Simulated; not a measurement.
# Calculations on Al₃Cu

## 1. Relaxation

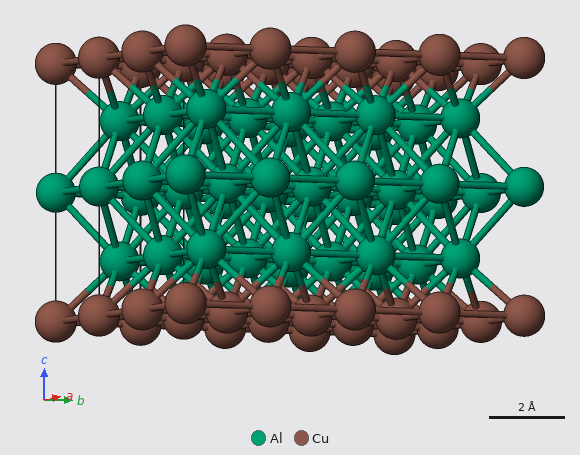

Starting structure of a crystal of Al$_{3}$Cu (set up in P4/mmm). Style: ball-and-stick. Shown: the cell of the calculation, repeated 3 × 4 × 1 with one cell outlined, from a free direction.

Case: relaxed at 60 GPa.

Theory: DFT PBEsol, scalar-relativistic, plane waves, PAW.

Input
```yaml
crystal:
  lattice:
    - [2.5407066772, 0.0, 0.0]
    - [0.0, 2.5407066772, 0.0]
    - [0.0, 0.0, 6.9080470062]
  atoms:
    - { symbol: Al, position: [0.0, 0.0, 0.5] }
    - { symbol: Al, position: [0.5, 0.5, 0.2281504357] }
    - { symbol: Al, position: [0.5, 0.5, 0.7718495643] }
    - { symbol: Cu, position: [0.0, 0.0, 0.0] }
basis:
  ecutwfc: 420
kpoints:
  mp_grid: { grid: [16, 16, 6] }
hamiltonian:
  xc: pbesol
scf:
  occupations: { method: gaussian, width: 0.1 }
output:
  forces: true
  stress: true
  eigenvalues: true
relax:
  adjacent_minimum: "off"
  f_tol: 0.008
  max_steps: 50
  cell: { stress_tol: 0.08, p_target: 60.0 }
```

Command:
```bash
dft run input.yaml --threads 1 --pin off --max-ram 2560MiB --backend cpu --events-out ev --progress --plain --runs-dir out
```

### Predict the outcome.

The largest moves relative to the cell, 0.021 Å, are those of Al2 and Al3. Al2 goes along +c. Cu stays in place. The volume changes by −3.2 %, with a = b 2.541 → 2.515 Å (−1.0 %), c 6.908 → 6.824 Å (−1.2 %). Some distances before and after: Al1–Al2 2.599 → 2.555 Å, Al1–Al1 2.541 → 2.515 Å, Cu4–Cu4 2.541 → 2.515 Å, Al2–Cu4 2.390 → 2.378 Å. The space group stays P4/mmm (No. 123). Over 3 accepted moves (4 points after the start) the energy rises by 121 meV per atom. With the target pressure of 60 GPa, the enthalpy E + pV changes by −12.1 meV per atom. The largest force component goes from 0.23 to 0.0016 eV/Å. The pressure goes from 50.50 to 59.99 GPa. The SCF was repeated once at an unchanged geometry on a basis and grid sized afresh for the cell, which shifted the energy by 0.2 meV per atom at most.

Step by step:

| step | E − E(0), meV/atom | largest force component, eV/Å | pressure, GPa | volume, Å³/atom | note |
| --- | --- | --- | --- | --- | --- |
| 0 | 0.00 | 0.2269 | 50.50 | 11.148 |  |
| 1 | 112.55 | 0.0116 | 59.40 | 10.815 |  |
| 2 | 120.41 | 0.0006 | 60.02 | 10.794 |  |
| 3 | 120.35 | 0.0014 | 60.02 | 10.794 |  |
| 4 | 120.52 | 0.0016 | 59.99 | 10.794 | same geometry, new basis |

The end point in the same view:

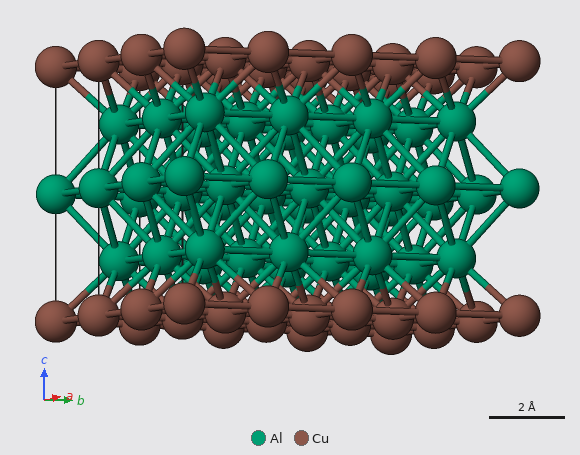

## 2. Relaxation

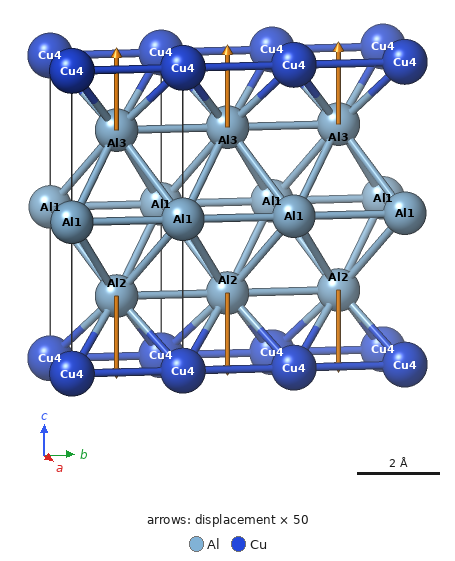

A relaxation of crystalline Al₃Cu (set up in P4/mmm). The starting structure is drawn; orange arrows show the displacements (the part carried along by the change of the cell is left out), magnified 50 times.

The picture is a ball-and-stick view of the cell of the calculation, repeated 1 × 3 × 1 with one cell outlined, seen slightly off an axis.

Theory: DFT PBEsol, scalar-relativistic, plane waves, PAW. Set-up: plane-wave cutoff 420 eV; k-point mesh 16 × 16 × 6; occupations gaussian; smearing width 0.1 eV; no spin polarisation; cell and atoms relaxed; force threshold 0.005 eV/Å; at most 80 steps.

Q: What did the optimiser do to the structure, and how much energy did it gain?

A: Over 2 accepted moves (3 points after the start) the energy falls by 3.1 meV per atom. The largest force component goes from 0.22 to 0.0023 eV/Å. The pressure goes from 0.92 to −0.01 GPa. At 1 point the geometry stayed and the basis and grid were re-selected for the new cell (energy shift of 0.1 meV per atom at most each time). The largest moves relative to the cell, 0.041 Å, are those of Al2 and Al3. Al3 goes along +c. Cu stays in place. The volume changes by +1.3 %, with a = b 2.778 → 2.780 Å (0.0 %), c 7.513 → 7.603 Å (+1.2 %). Among the contacts that change: Al1–Al2 2.845 → 2.894 Å, Al2–Cu4 2.597 → 2.584 Å. The space group stays P4/mmm (No. 123). Cost: 50 s on 1 thread of Arm Neoverse V2, with other jobs on the host, peak memory 0.42 GiB.

## 3. A change

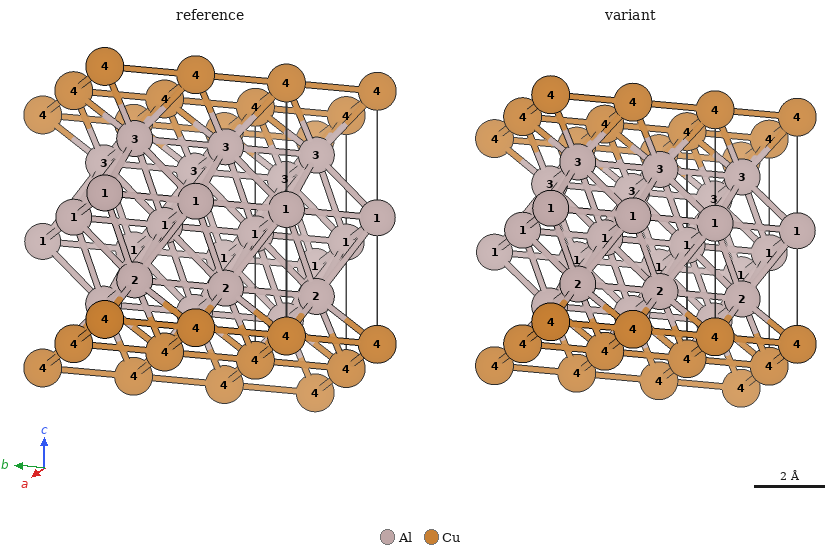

Left: a crystal of Al3Cu (set up in P4/mmm). Right: the same structure after one change, at the same scale. The picture is a ball-and-stick view of the cell of the calculation, repeated 2 × 3 × 1 with one cell outlined, seen from a free direction.

Method: DFT PBEsol, scalar-relativistic, plane waves, PAW. Set-up: plane-wave cutoff 420 eV; k-point mesh 16 × 16 × 6; occupations gaussian; smearing width 0.1 eV; no spin polarisation.

The crystal is put under a hydrostatic pressure of 60 GPa. Cell and atoms are relaxed at that pressure.

Question: And its effect?

Answer: The volume changes by −26.5 %, with a = b 2.780 → 2.515 Å (−9.5 %), c 7.603 → 6.824 Å (−10.2 %). The largest moves relative to the cell, 0.072 Å, are those of Al2 and Al3. Al3 goes along −c. Cu stays in place. Some distances before and after: Al–Al 2.894 → 2.555 Å, Al–Al 2.780 → 2.515 Å, Cu–Cu 2.780 → 2.515 Å, Al–Cu 2.584 → 2.378 Å. The space group stays P4/mmm (No. 123). The energy rises by 555 meV per atom. Pressure: 0.0 GPa before, 60.0 GPa after.
